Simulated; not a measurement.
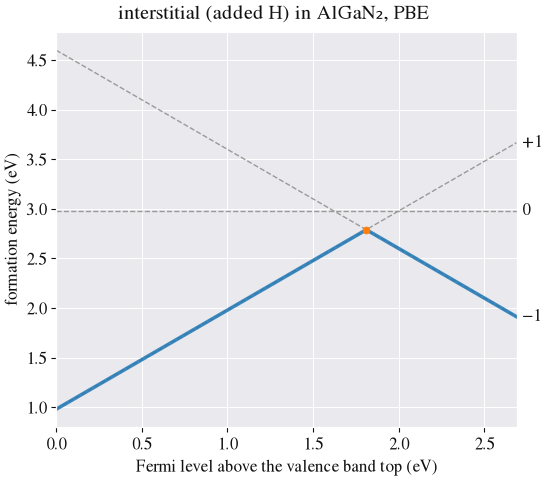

The plot gives the computed formation energy of each charge state against the Fermi level for interstitial (added H) in AlGaN₂. The thick line follows the lowest charge state; the axis spans the host's computed gap.

The given structure:
```xyz
4
Lattice="3.1722 0.0000 0.0000 -1.5861 2.7472 0.0000 0.0000 0.0000 5.1428" Properties=species:S:1:pos:R:3 pbc="T T T"
Al    0.0000    0.0000    5.1392
Ga    1.5861    0.9157    2.5575
N     1.5861    0.9157    0.5745
N     0.0000    0.0000    3.2307
```

How it was computed, with an electronic-structure code: charge states of a point defect in a periodic supercell, each relaxed, energies over the elements' standard states with the Fermi level at the host's valence band top, point-charge and potential alignment terms added, no band filling term, levels over that top; plane waves with PAW datasets; energies extrapolated to zero smearing. Level: PBE, allowed.

- host atoms in supercell: 16
- wave cutoff: 420 eV
- k mesh: 2×2×2
- occupations: Gaussian
- smearing width: 0.01 eV
- k shift: (0, 0, 0) (mesh steps)
- start displacement: 0 Å
- defect kind: interstitial
- added element: H
- defect place: (0.3125, 0.625, 0.2917) (fraction of the host cell vector)
- host gap: 2.687 eV
- static dielectric xx yy zz: (9.31, 9.31, 10.51)

### Where do the charge transition levels lie?

The stable charge changes at 1.81 eV (+1/−1) above the valence band top.

### Which charge is stable in p-type, intrinsic and n-type conditions?

Of the charges run, the lowest is +1 at the valence band top, +1 at mid-gap and −1 at the conduction band bottom, 2.69 eV higher.

### Is any charge state skipped?

Charge 0 is never the lowest although its neighbours on both sides are, a negative-U behaviour.

### What is the formation energy at mid-gap?

With the Fermi level at mid-gap the formation energy is 2.3 eV against the elements' standard states.

Note: charged cell in a neutralising background; coarse k mesh; fractional moment from partly filled bands; narrow smearing for a metal; potential alignment in doubt; small supercell; symmetry that the supercell leaves at the site kept.

Wall-clock times: PBE single point (16 atoms), 0.71 s; PBE relaxation (3 runs, 17 atoms), 5.1 to 11 s each. They ran on 4 threads of Intel Xeon 6975P-C (Granite Rapids). Launch command: `dft run input.yaml --threads 4 --pin off --max-ram 8192MiB --backend cpu --events-out ev --progress --plain --runs-dir out`. Each time covers all that its run computed. The machines were shared, and the program was a development build.
